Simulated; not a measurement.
```cif
data_structure
_symmetry_space_group_name_H-M 'P 1'
_symmetry_Int_Tables_number 1
_cell_length_a 5.5484
_cell_length_b 5.5484
_cell_length_c 8.6496
_cell_angle_alpha 90.000
_cell_angle_beta 90.000
_cell_angle_gamma 90.000
_cell_volume 266.27
loop_
_atom_site_label
_atom_site_type_symbol
_atom_site_fract_x
_atom_site_fract_y
_atom_site_fract_z
_atom_site_occupancy
Eu1 Eu 0.75000 0.25000 0.32316 1
Eu2 Eu 0.25000 0.75000 0.32316 1
Eu3 Eu 0.75000 0.75000 0.67684 1
Eu4 Eu 0.25000 0.25000 0.67684 1
Cu1 Cu 0.00000 0.50000 0.00000 1
Cu2 Cu 0.50000 0.00000 0.00000 1
Cu3 Cu 0.50000 0.50000 0.00000 1
Cu4 Cu 0.00000 0.00000 0.00000 1
S1 S 0.75000 0.25000 0.83463 1
S2 S 0.25000 0.75000 0.83463 1
S3 S 0.75000 0.75000 0.16537 1
S4 S 0.25000 0.25000 0.16537 1
F1 F 0.00000 0.50000 0.50000 1
F2 F 0.50000 0.00000 0.50000 1
F3 F 0.00000 0.00000 0.50000 1
F4 F 0.50000 0.50000 0.50000 1
```

Space group P4/nmm; no Hubbard U on the f states and no spin–orbit coupling; spin-polarised.

Method: DFT PBE, scalar-relativistic, plane waves, PAW.

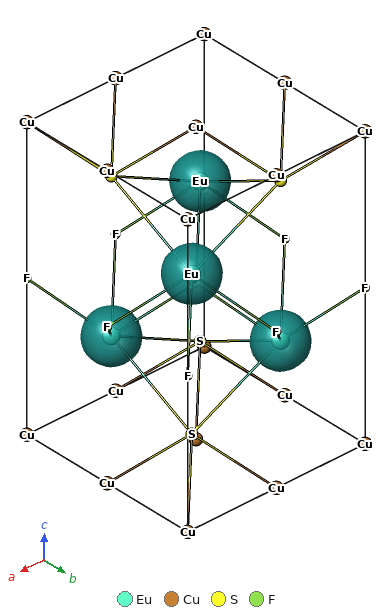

EuCuSF. Isosurface of the magnetisation density (up minus down) at +0.8 e/Å³ (teal), seen at an oblique angle. Sticks mark near contacts.

In a PAW calculation such maps are meaningful between the atoms, not at the nuclei.

Q: Where is the spin, and how is it ordered?

A: The spin density sits on Eu: +6.7 μB (×4) in one cell of 16 atoms: parallel moments (a ferromagnetic arrangement) in this solution. The cell of the calculation (16 atoms) carries 28.0 μB of net spin moment.

Cost: the PBE single point behind this (16 atoms in its input) took 10 s of wall time on 8 threads of Arm Neoverse V1, with a peak memory of 1.5 GiB. The command was `dft run input.yaml --threads 8 --pin off --max-ram 14336MiB --backend cpu --events-out ev --progress --plain --runs-dir out`. The host was shared with other jobs. The program was a development build.
